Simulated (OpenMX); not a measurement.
# BaS (Fm-3m) in OpenMX: equation of state

How stiff is BaS in PBE, and what volume does it want? The cell is scaled to several volumes.

Everything below comes from runs of OpenMX 3.8.5. Logs are shortened: lines on timing, memory, paths and dates and some standing lists are left out, and cuts for length are marked.

### Step 1. The crystal as given

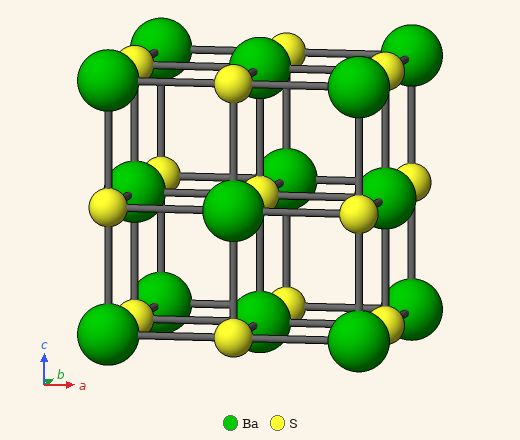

The structure, seen slightly off an axis (barium green, sulfur yellow).

### Step 2. Single point, PBE, 31.92 Å³/atom (volume scaled by 0.98)

Input file BaS.dat:

```
System.CurrrentDirectory             ./
System.Name                          BaS
DATA.PATH                            ./DFT_DATA13
level.of.stdout                      1
level.of.fileout                     0
Species.Number                       2
<Definition.of.Atomic.Species
  Ba  Ba10.0-s3p2d2          Ba_PBE13
  S   S7.0-s2p2d1f1          S_PBE13
Definition.of.Atomic.Species>

Atoms.Number                         2
Atoms.SpeciesAndCoordinates.Unit     FRAC
<Atoms.SpeciesAndCoordinates
    1  Ba    0.0000000000    0.0000000000    0.0000000000   5.000  5.000
    2  S     0.5000000000    0.5000000000    0.5000000000   3.000  3.000
Atoms.SpeciesAndCoordinates>

Atoms.UnitVectors.Unit               Ang
<Atoms.UnitVectors
     0.0000000000    3.1723147904    3.1723147904
     3.1723147904    0.0000000000    3.1723147904
     3.1723147904    3.1723147904    0.0000000000
Atoms.UnitVectors>

scf.XcType                           GGA-PBE
scf.SpinPolarization                 off
scf.ElectronicTemperature            580.226
scf.maxIter                          100
scf.EigenvalueSolver                 band
scf.Kgrid                            7 7 7
scf.Mixing.Type                      rmm-diisk
scf.Init.Mixing.Weight               0.05
scf.Min.Mixing.Weight                0.001
scf.Max.Mixing.Weight                0.3
scf.Mixing.History                   25
scf.Mixing.StartPulay                8
scf.criterion                        1.0e-8
MD.Type                              nomd
scf.Ngrid                            40 40 40
scf.energycutoff                     300.0
```

Potentials or basis: OpenMX 2013 PBE set, Ba10.0-s3p2d2, S7.0-s2p2d1f1, fixed grid of 40 × 40 × 40 points.

On the command line:

```bash
$ openmx BaS.dat -nt 1 > BaS.std
```

BaS.out:

```text
Required cutoff energy (Ryd) for 3D-grids = 329.5572
      Used cutoff energy (Ryd) for 3D-grids = 329.5572, 329.5572, 329.5572
  Num. of grids of a-, b-, and c-axes = 40, 40, 40

  Num.Grid1.    40
  Num.Grid2.    40
  Num.Grid3.    40

  Cell_Volume =    430.879002953928 (Bohr^3)
  GridVol     =      0.006732484421 (Bohr^3)
  Cell vectors (bohr) of the grid cell (gtv)
    gtv_a =  0.000000000000,  0.149870142584,  0.149870142584
    gtv_b =  0.149870142584,  0.000000000000,  0.149870142584
    gtv_c =  0.149870142584,  0.149870142584,  0.000000000000
    |gtv_a| =  0.211948388238
    |gtv_b| =  0.211948388238
    |gtv_c| =  0.211948388238

***********************************************************

***********************************************************
                  SCF history at MD= 1
***********************************************************

   SCF=   1  NormRD=  1.000000000000  Uele= -10.097205314057
   SCF=   2  NormRD=  0.599134864876  Uele= -10.072496717389
   SCF=   3  NormRD=  0.508075553861  Uele= -10.041228053740
   SCF=   4  NormRD=  0.252454177674  Uele= -9.947757552557
   SCF=   5  NormRD=  0.153900728735  Uele= -9.898144988879
   SCF=   6  NormRD=  0.108984141723  Uele= -9.872349139379
   SCF=   7  NormRD=  0.079109147907  Uele= -9.856782267769
   SCF=   8  NormRD=  0.057547991800  Uele= -9.846456836695
   SCF=   9  NormRD=  0.004621561873  Uele= -9.821462585141
   SCF=  10  NormRD=  0.000889043934  Uele= -9.820535986195
   SCF=  11  NormRD=  0.000145925272  Uele= -9.820077914777
   SCF=  12  NormRD=  0.000055861403  Uele= -9.820142713290
   SCF=  13  NormRD=  0.000000583894  Uele= -9.820172535384
   SCF=  14  NormRD=  0.000000110002  Uele= -9.820172148905
   SCF=  15  NormRD=  0.000000019015  Uele= -9.820172104534
   SCF=  16  NormRD=  0.000000004235  Uele= -9.820172096684

***********************************************************
        Total energy (Hartree) at MD = 1
***********************************************************

  Uele.         -9.820172096684

  Ukin.         10.287876800688
  UH0.        -551.949178280007
  UH1.           0.016383555263
  Una.         -15.318015572807
  Unl.           3.180160121540
  Uxc0.         -4.141063196395
  Uxc1.         -4.141063196395
  Ucore.       524.390330205973
  Uhub.          0.000000000000
  Ucs.           0.000000000000
  Uzs.           0.000000000000
  Uzo.           0.000000000000
[... 104 lines left out ...]
      2    S      3.181278928  3.181278928   6.362557857   0.000000000

 Sum of MulP: up   =     8.00000 down          =     8.00000
              total=    16.00000 ideal(neutral)=    16.00000

  Decomposed Mulliken populations

    1   Ba          Up spin      Down spin     Sum           Diff
            multiple
  s           0    1.002367900  1.002367900   2.004735801   0.000000000
   sum over m      1.002367900  1.002367900   2.004735801   0.000000000
  s           1    0.153832428  0.153832428   0.307664855   0.000000000
   sum over m      0.153832428  0.153832428   0.307664855   0.000000000
  s           2    0.010428334  0.010428334   0.020856668   0.000000000
   sum over m      0.010428334  0.010428334   0.020856668   0.000000000
   sum over m+mul  1.166628662  1.166628662   2.333257325   0.000000000
  px          0    0.997847757  0.997847757   1.995695513   0.000000000
  py          0    0.997847752  0.997847752   1.995695503   0.000000000
  pz          0    0.997847804  0.997847804   1.995695609   0.000000000
   sum over m      2.993543313  2.993543313   5.987086626   0.000000000
  px          1    0.084074498  0.084074498   0.168148996   0.000000000
  py          1    0.084074418  0.084074418   0.168148835   0.000000000
  pz          1    0.084074064  0.084074064   0.168148129   0.000000000
   sum over m      0.252222980  0.252222980   0.504445960   0.000000000
   sum over m+mul  3.245766293  3.245766293   6.491532586   0.000000000
  d3z^2-r^2   0    0.154396696  0.154396696   0.308793393   0.000000000
  dx^2-y^2    0    0.154397719  0.154397719   0.308795438   0.000000000
  dxy         0    0.047451034  0.047451034   0.094902068   0.000000000
  dxz         0    0.047450991  0.047450991   0.094901982   0.000000000
  dyz         0    0.047450990  0.047450990   0.094901979   0.000000000
   sum over m      0.451147430  0.451147430   0.902294859   0.000000000
  d3z^2-r^2   1   -0.008666216 -0.008666216  -0.017332433   0.000000000
  dx^2-y^2    1   -0.008665239 -0.008665239  -0.017330478   0.000000000
  dxy         1   -0.009163265 -0.009163265  -0.018326531   0.000000000
  dxz         1   -0.009163271 -0.009163271  -0.018326541   0.000000000
  dyz         1   -0.009163322 -0.009163322  -0.018326644   0.000000000
   sum over m     -0.044821314 -0.044821314  -0.089642627   0.000000000
   sum over m+mul  0.406326116  0.406326116   0.812652232   0.000000000

    2    S          Up spin      Down spin     Sum           Diff
            multiple
  s           0    0.899466226  0.899466226   1.798932451   0.000000000
   sum over m      0.899466226  0.899466226   1.798932451   0.000000000
  s           1    0.003274595  0.003274595   0.006549190   0.000000000
   sum over m      0.003274595  0.003274595   0.006549190   0.000000000
   sum over m+mul  0.902740821  0.902740821   1.805481641   0.000000000
  px          0    0.753129481  0.753129481   1.506258961   0.000000000
  py          0    0.753129551  0.753129551   1.506259103   0.000000000
  pz          0    0.753129565  0.753129565   1.506259130   0.000000000
   sum over m      2.259388597  2.259388597   4.518777194   0.000000000
  px          1   -0.000081634 -0.000081634  -0.000163268   0.000000000
  py          1   -0.000081602 -0.000081602  -0.000163203   0.000000000
  pz          1   -0.000081607 -0.000081607  -0.000163214   0.000000000
   sum over m     -0.000244842 -0.000244842  -0.000489684   0.000000000
   sum over m+mul  2.259143755  2.259143755   4.518287510   0.000000000
  d3z^2-r^2   0    0.004917055  0.004917055   0.009834110   0.000000000
  dx^2-y^2    0    0.004917053  0.004917053   0.009834105   0.000000000
  dxy         0    0.000973555  0.000973555   0.001947111   0.000000000
  dxz         0    0.000973556  0.000973556   0.001947111   0.000000000
  dyz         0    0.000973559  0.000973559   0.001947118   0.000000000
   sum over m      0.012754778  0.012754778   0.025509556   0.000000000
   sum over m+mul  0.012754778  0.012754778   0.025509556   0.000000000
  f5z^2-3r^2  0    0.004547171  0.004547171   0.009094342   0.000000000
  f5xz^2-xr^2 0    0.000451377  0.000451377   0.000902754   0.000000000
  f5yz^2-yr^2 0    0.000451380  0.000451380   0.000902759   0.000000000
  fzx^2-zy^2  0   -0.002006090 -0.002006090  -0.004012180   0.000000000
  fxyz        0   -0.000983653 -0.000983653  -0.001967306   0.000000000
  fx^3-3*xy^2 0    0.002089692  0.002089692   0.004179384   0.000000000
  f3yx^2-y^3  0    0.002089698  0.002089698   0.004179396   0.000000000
   sum over m      0.006639575  0.006639575   0.013279150   0.000000000
   sum over m+mul  0.006639575  0.006639575   0.013279150   0.000000000

***********************************************************
       xyz-coordinates (Ang) and forces (Hartree/Bohr)
***********************************************************

<coordinates.forces
  2
    1    Ba     0.00000   0.00000   0.00000   0.000000000025  0.000000000000  0.000000000000
    2     S     3.17231   3.17231   3.17231  -0.000000000024 -0.000000000000 -0.000000000000
coordinates.forces>

***********************************************************
       Fractional coordinates of the final structure
***********************************************************

     1     Ba     0.00000000000000   0.00000000000000   0.00000000000000
     2      S     0.50000000000000   0.50000000000000   0.50000000000000
```

Run time: 2.9 min. Hardware: 1 thread of Intel Xeon 6975P-C (Granite Rapids), shared host; peak memory 0.99 GiB.

What came out:

| Property | Result |
| --- | --- |
| Free energy | -1025.1773 eV |
| Band gap on the k mesh | 2.02 eV, indirect (least direct gap 2.20 eV) |
| Mulliken charges | Ba +0.36; S -0.36 e |

Caveat: Mulliken charges move with the basis; spin-orbit coupling is left out, which moves the levels of the heavy elements; an odd mesh through Γ misses points on the zone boundary, where band edges often lie; the basis of atomic orbitals isn't converged, which shifts pressures, moduli and gaps.

### Step 3. Single point, PBE, 33.23 Å³/atom (volume scaled by 1.02)

BaS.dat: that of step 2 with these lines changed.

```diff
@@ -20,5 +20,5 @@
 <Atoms.UnitVectors
-     0.0000000000    3.1723147904    3.1723147904
-     3.1723147904    0.0000000000    3.1723147904
-     3.1723147904    3.1723147904    0.0000000000
+     0.0000000000    3.2149012787    3.2149012787
+     3.2149012787    0.0000000000    3.2149012787
+     3.2149012787    3.2149012787    0.0000000000
 Atoms.UnitVectors>
```

Potentials or basis: OpenMX 2013 PBE set, Ba10.0-s3p2d2, S7.0-s2p2d1f1, fixed grid of 40 × 40 × 40 points.

On the command line:

```bash
$ openmx BaS.dat -nt 1 > BaS.std
```

Run time: 2.8 min. Hardware: 1 thread of Intel Xeon 6975P-C (Granite Rapids), shared host; peak memory 0.97 GiB.

Results (log left out):

```yaml
Free_energy: -1025.2020 eV
Band_gap_on_the_k_mesh: 2.09 eV, indirect (least direct gap 2.29 eV)
Mulliken_charges: Ba +0.36; S -0.36 e
```

Caveat: Mulliken charges move with the basis; spin-orbit coupling is left out, which moves the levels of the heavy elements; an odd mesh through Γ misses points on the zone boundary, where band edges often lie; the basis of atomic orbitals isn't converged, which shifts pressures, moduli and gaps.

### Step 4. Single point, PBE, 31.27 Å³/atom (volume scaled by 0.96)

BaS.dat: that of step 3 with these lines changed.

```diff
@@ -20,5 +20,5 @@
 <Atoms.UnitVectors
-     0.0000000000    3.2149012787    3.2149012787
-     3.2149012787    0.0000000000    3.2149012787
-     3.2149012787    3.2149012787    0.0000000000
+     0.0000000000    3.1505859250    3.1505859250
+     3.1505859250    0.0000000000    3.1505859250
+     3.1505859250    3.1505859250    0.0000000000
 Atoms.UnitVectors>
```

On the command line:

```bash
$ openmx BaS.dat -nt 1 > BaS.std
```

Wall time 2.9 min (1 thread of Intel Xeon 6975P-C (Granite Rapids), shared host); peak memory 1 GiB.

Results (log left out):

```
Free energy            : -1025.1521 eV
Band gap on the k mesh : 1.98 eV, indirect (least direct gap 2.15 eV)
Mulliken charges       : Ba +0.37; S -0.37 e
```

Caveat: Mulliken charges move with the basis; spin-orbit coupling is left out, which moves the levels of the heavy elements; an odd mesh through Γ misses points on the zone boundary, where band edges often lie; the basis of atomic orbitals isn't converged, which shifts pressures, moduli and gaps.

### Step 5. Single point, PBE, 33.88 Å³/atom (volume scaled by 1.04)

BaS.dat: that of step 4 with these lines changed.

```diff
@@ -20,5 +20,5 @@
 <Atoms.UnitVectors
-     0.0000000000    3.1505859250    3.1505859250
-     3.1505859250    0.0000000000    3.1505859250
-     3.1505859250    3.1505859250    0.0000000000
+     0.0000000000    3.2357778460    3.2357778460
+     3.2357778460    0.0000000000    3.2357778460
+     3.2357778460    3.2357778460    0.0000000000
 Atoms.UnitVectors>
```

On the command line:

```bash
$ openmx BaS.dat -nt 1 > BaS.std
```

Wall time 2.7 min (1 thread of Intel Xeon 6975P-C (Granite Rapids), shared host); peak memory 0.95 GiB.

Results (log left out):

* Free energy: -1025.2032 eV
* Band gap on the k mesh: 2.12 eV, indirect (least direct gap 2.33 eV)
* Mulliken charges: Ba +0.36; S -0.36 e

Caveat: Mulliken charges move with the basis; spin-orbit coupling is left out, which moves the levels of the heavy elements; an odd mesh through Γ misses points on the zone boundary, where band edges often lie; the basis of atomic orbitals isn't converged, which shifts pressures, moduli and gaps.

### Step 6. Single point, PBE, 30.62 Å³/atom (volume scaled by 0.94)

BaS.dat: that of step 5 with these lines changed.

```diff
@@ -20,5 +20,5 @@
 <Atoms.UnitVectors
-     0.0000000000    3.2357778460    3.2357778460
-     3.2357778460    0.0000000000    3.2357778460
-     3.2357778460    3.2357778460    0.0000000000
+     0.0000000000    3.1285531347    3.1285531347
+     3.1285531347    0.0000000000    3.1285531347
+     3.1285531347    3.1285531347    0.0000000000
 Atoms.UnitVectors>
```

Potentials or basis: OpenMX 2013 PBE set, Ba10.0-s3p2d2, S7.0-s2p2d1f1, fixed grid of 40 × 40 × 40 points.

On the command line:

```bash
$ openmx BaS.dat -nt 1 > BaS.std
```

Wall time 3.1 min (1 thread of Intel Xeon 6975P-C (Granite Rapids), shared host); peak memory 1 GiB.

It converged, with:

| Quantity | Value |
| --- | --- |
| Free energy | -1025.1170 eV |
| Band gap on the k mesh | 1.94 eV, indirect (least direct gap 2.10 eV) |
| Mulliken charges | Ba +0.37; S -0.37 e |

Caveat: Mulliken charges move with the basis; spin-orbit coupling is left out, which moves the levels of the heavy elements; an odd mesh through Γ misses points on the zone boundary, where band edges often lie; the basis of atomic orbitals isn't converged, which shifts pressures, moduli and gaps.

### Step 7. Single point, PBE, 34.53 Å³/atom (volume scaled by 1.06)

BaS.dat: that of step 6 with these lines changed.

```diff
@@ -20,5 +20,5 @@
 <Atoms.UnitVectors
-     0.0000000000    3.1285531347    3.1285531347
-     3.1285531347    0.0000000000    3.1285531347
-     3.1285531347    3.1285531347    0.0000000000
+     0.0000000000    3.2563884516    3.2563884516
+     3.2563884516    0.0000000000    3.2563884516
+     3.2563884516    3.2563884516    0.0000000000
 Atoms.UnitVectors>
```

On the command line:

```bash
$ openmx BaS.dat -nt 1 > BaS.std
```

Wall time 2.9 min (1 thread of Intel Xeon 6975P-C (Granite Rapids), shared host); peak memory 0.94 GiB.

The run converged. Its results:

```
Free energy            : -1025.1980 eV
Band gap on the k mesh : 2.14 eV, indirect (least direct gap 2.36 eV)
Mulliken charges       : Ba +0.36; S -0.36 e
```

Caveat: Mulliken charges move with the basis; spin-orbit coupling is left out, which moves the levels of the heavy elements; an odd mesh through Γ misses points on the zone boundary, where band edges often lie; the basis of atomic orbitals isn't converged, which shifts pressures, moduli and gaps.

### Step 8. Equation of state, PBE

Potentials or basis: OpenMX 2013 PBE set, Ba10.0-s3p2d2, S7.0-s2p2d1f1, fixed grid of 40 × 40 × 40 points.

No new run: the results of the series are fitted here.

Results:

| Property | Result |
| --- | --- |
| Equilibrium volume | 33.67 Å³/atom |
| Bulk modulus | 42 GPa |
| Pressure derivative of the bulk modulus | 4.7 |

Energy against volume, from the lowest point:
| volume (Å³/atom) | energy (meV/atom) |
| --- | --- |
| 30.622 | 43.11 |
| 31.273 | 25.52 |
| 31.925 | 12.96 |
| 32.576 | 4.76 |
| 33.228 | 0.61 |
| 33.879 | 0.00 |
| 34.531 | 2.59 |

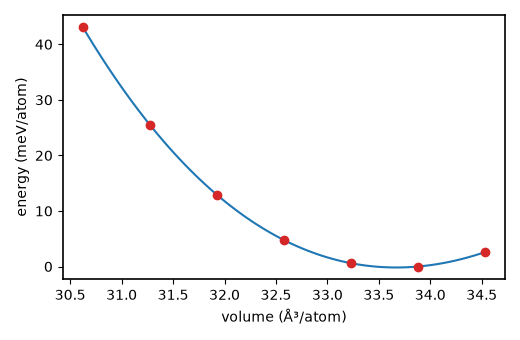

E(V) and its fit.

Caveat: volumes in these bases differ from converged ones by about 1 %, for some elements by several; the basis of atomic orbitals isn't converged, which shifts pressures, moduli and gaps.
